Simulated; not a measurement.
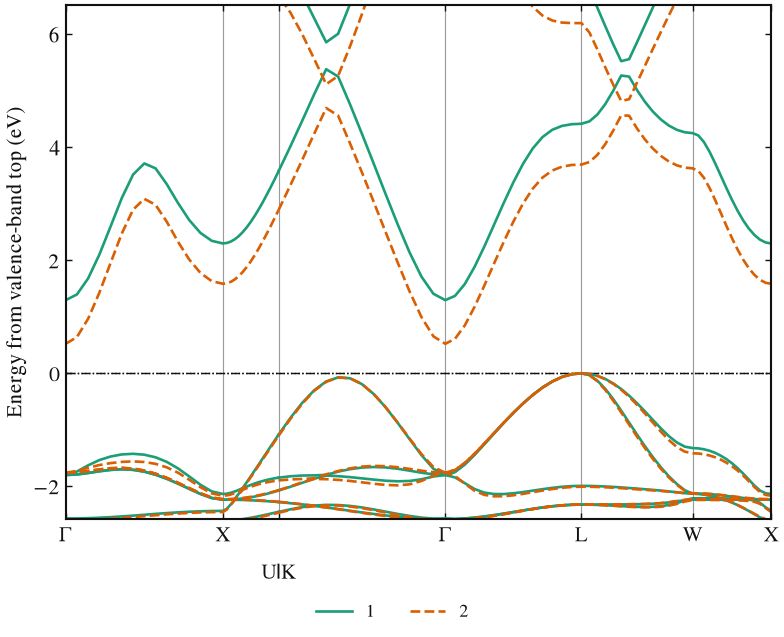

Band structures of AgBr, space group Fm-3m (No. 225), 2 atoms in the cell, by two methods on the same cell. Each is counted from its own valence-band top.

Which curve is which? The methods: PBEsol, r2SCAN.

Answer. 1 is r2SCAN; 2 is PBEsol. r2SCAN gives a gap of 1.29 eV along the path and PBEsol gives a gap of 0.52 eV along the path.

Settings. r2SCAN: DFT r2SCAN, scalar-relativistic, plane waves, PAW, no spin polarisation, 8×8×8 k mesh, 500 eV cutoff, Gaussian smearing of 0.02 eV. PBEsol: DFT PBEsol, scalar-relativistic, plane waves, PAW, no spin polarisation, 8×8×8 k mesh, 420 eV cutoff.

Time and hardware: of two timed runs behind this (inputs of 2 atoms), the shorter took 12 s of wall time and the longer 23 s, on one thread of Arm Neoverse V1. The hosts were shared, and the program was a development build.
